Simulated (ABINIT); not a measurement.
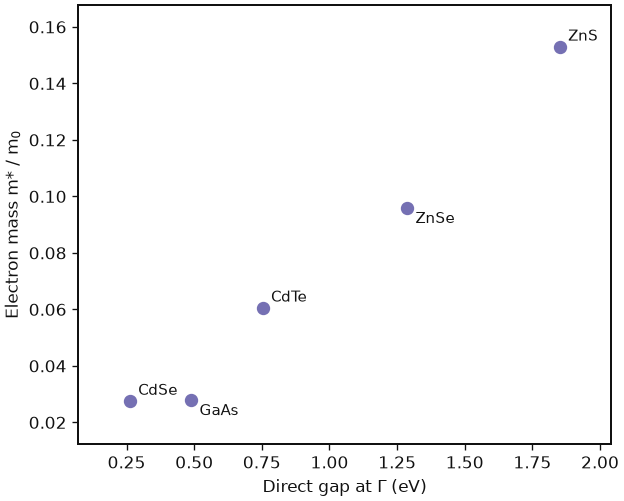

Electron mass at the conduction-band bottom at Γ (harmonic mean of the principal masses, from density-functional perturbation theory in ABINIT) against the direct gap on the same cell, functional and potentials, for zincblende compounds. No spin polarisation, no spin-orbit coupling; potentials: JTH PAW LDA v2.0, PseudoDojo NC SR LDA v0.4.1 standard, PseudoDojo NC SR PBE v0.4.1 standard and PseudoDojo NC SR PBEsol v0.4 stringent.

Q: How does the electron mass follow the gap?

A: The two-band k·p rule m0/m* = 1 + Ep/Eg turns each pair into an energy Ep: CdSe 9.3, GaAs 17.0, CdTe 11.7, ZnSe 12.1 and ZnS 10.3 eV, with a median of 11.7 eV. Ep varies from compound to compound, so the gap fixes the mass only roughly.

```
compound  functional  a (Å)  gap at Γ (eV)   m*/m0
    CdSe         LDA  6.141          0.262  0.0274
    GaAs         LDA  5.601          0.489  0.0279
    CdTe      PBEsol  6.410          0.753   0.060
    ZnSe         PBE  5.668          1.287   0.096
     ZnS         LDA  5.404          1.851   0.153
```

This Ep is only what the two-band rule gives at this level of theory; tabulated Kane energies are larger. An understated gap makes such a mass too light. Spin-orbit coupling is left out, which matters for Te, Se and As. The usual form of CdSe is wurtzite, though both occur. GaAs: the cell was built by a generator and isn't the measured one. ZnSe: the cell was built from a pattern and not relaxed, so its bond lengths can be off.

Time and hardware: 10 timed runs behind this (inputs of 2 atoms) took 10 s to 4.9 min of wall time each (median 67 s), on one thread of various AMD EPYC, Arm Neoverse and Intel Xeon processors. For example: LDA single point (3 runs), 12 to 43 s each; PBEsol single point, 91 s; PBE single point, 2.3 min. Launch command: `abinit run.abi > log 2>&1`. This isn't a like-for-like benchmark. The hosts were shared with other jobs.
